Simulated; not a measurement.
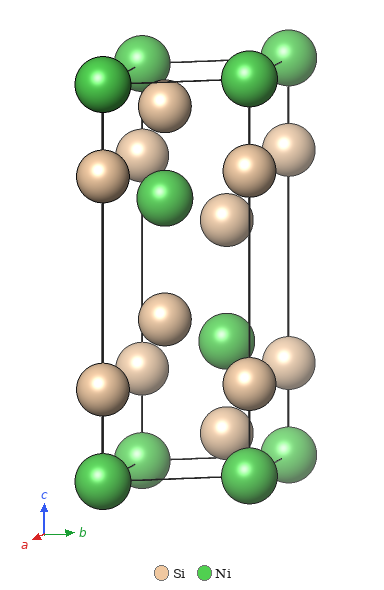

Drawn in the spheres-only manner and seen slightly off an axis. The edges of the conventional unit cell are marked.

Si2Ni, space group P-3m1 (No. 164), a = 3.85 Å, b = 3.85 Å, c = 10.18 Å, α = 90.00°, β = 90.00°, γ = 120.00°.

Setup: unnamed code, DFT PBE, scalar-relativistic, plane waves, PAW; E_cut = 420 eV, k-points about 0.13 Å⁻¹ apart, Gaussian smearing of 0.15 eV, no spin polarisation (a spin-restricted run, not always the ground state).

Classify it as metallic or gapped, with the value.

Answer. No gap: in this calculation bands cross the Fermi level.

What is the computed pressure?

Answer. The computed pressure is -3.8 GPa (stretched: it would shrink).

The structure comes from a structure as deposited in the Crystallography Open Database. The crystal was then opened or pressed together across a cut. An electronic-structure calculation with the program was run on it.

At this level of theory the run's own cell isn't at rest (forces up to 0.6 eV/Å), so its distances can differ from those at equilibrium, the more so the softer the solid.

The PBE single point behind this (9 atoms in its input) needed 25 s of wall time on 2 threads of Arm Neoverse V1, with a peak memory of 0.69 GiB. Command: `dft run input.yaml --threads 2 --pin off --max-ram 5120MiB --backend cpu --events-out ev --progress --plain --runs-dir out`. The host was shared, so the time is rough. The program was a development build.
